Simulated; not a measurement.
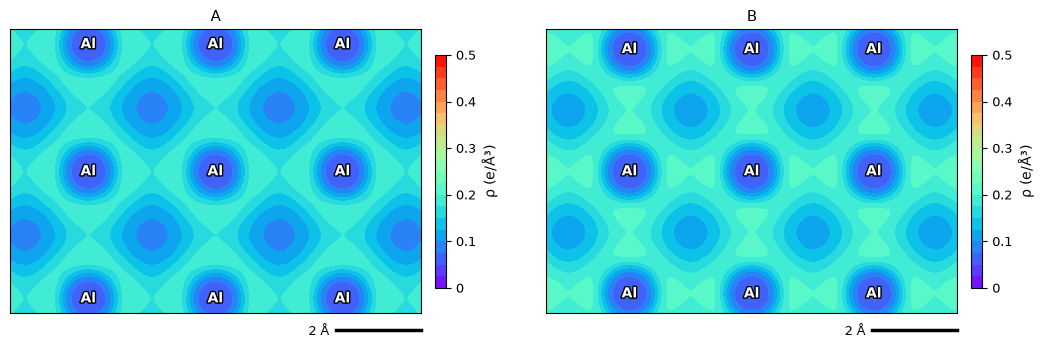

Al. The valence electron density of two cells that differ in size, on the (110) plane of each (indices in the axes of the calculation cell), at one length scale and on one colour scale: A has 19.4 Å³ an atom and B 17.2.

Space group I4/mmm; computed without spin polarisation.

All numbers below come from an electronic-structure code, DFT r2SCAN, scalar-relativistic, plane waves, PAW.

What does the compression do to the bonding and the properties?

Answer. From the larger cell to the smaller, the shortest Al–Al contact goes from 2.98 to 2.86 Å, and the density at its midpoint from 0.17 to 0.2 e/Å³; the pressure goes from −11 to −6 GPa.

Run times: of two timed runs behind this (r2SCAN single point), the shorter needed 11 s of wall time and the longer 13 s, on one thread of Arm Neoverse V1. The hosts were shared, so the times are rough. The program was a development build.
